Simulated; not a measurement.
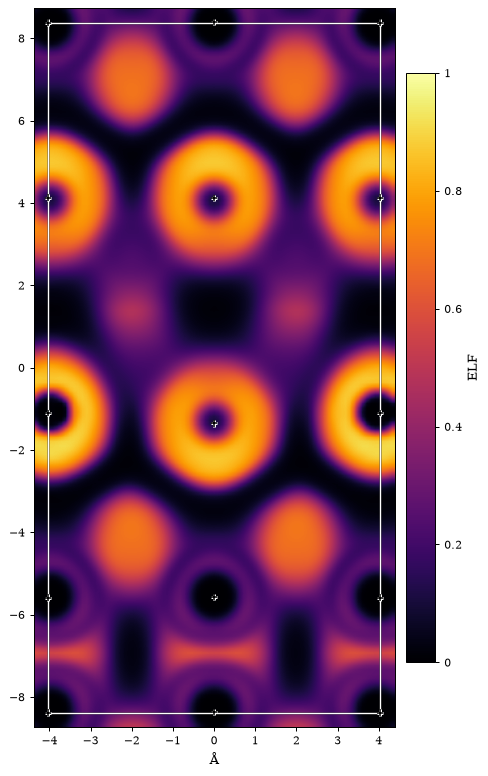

The ELF on a plane through atoms (crosses mark nuclei in the plane).

Level of theory: DFT PBE+D3(BJ), scalar-relativistic, plane waves, PAW.

Candidates:
A. Rh16CO (slab), a = 5.36 Å, b = 5.36 Å, c = 24.28 Å, α = 90.00°, β = 90.00°, γ = 90.00°. Relaxed with some atoms held in place (force components of up to 0.4 eV/Å remain on those); computed without spin polarisation.
B. In16Se15Br (cell with a defect), a = 8.06 Å, b = 8.06 Å, c = 16.76 Å, α = 90.00°, β = 90.00°, γ = 120.00°. Spin-polarised.
C. P22N (cell with a defect), a = 8.26 Å, b = 8.26 Å, c = 8.26 Å, α = 103.78°, β = 105.74°, γ = 119.38°. Computed without spin polarisation.

Which system is this?

Candidate B: In16Se15Br on the (010) plane of the calculation cell, which holds In, Br and Se. In–In (2.79 Å): the ELF reaches about 0.55 near the midpoint.

Run times: 3 timed runs behind this (PBE+D3(BJ) relaxation; inputs of 18 to 32 atoms) needed 9.2 to 18 min of wall time each, on 4 threads of Intel Xeon Platinum 8259CL (Skylake/Cascade Lake) or Intel Xeon Platinum 8488C (Sapphire Rapids). The hosts were shared, and the program was a development build.
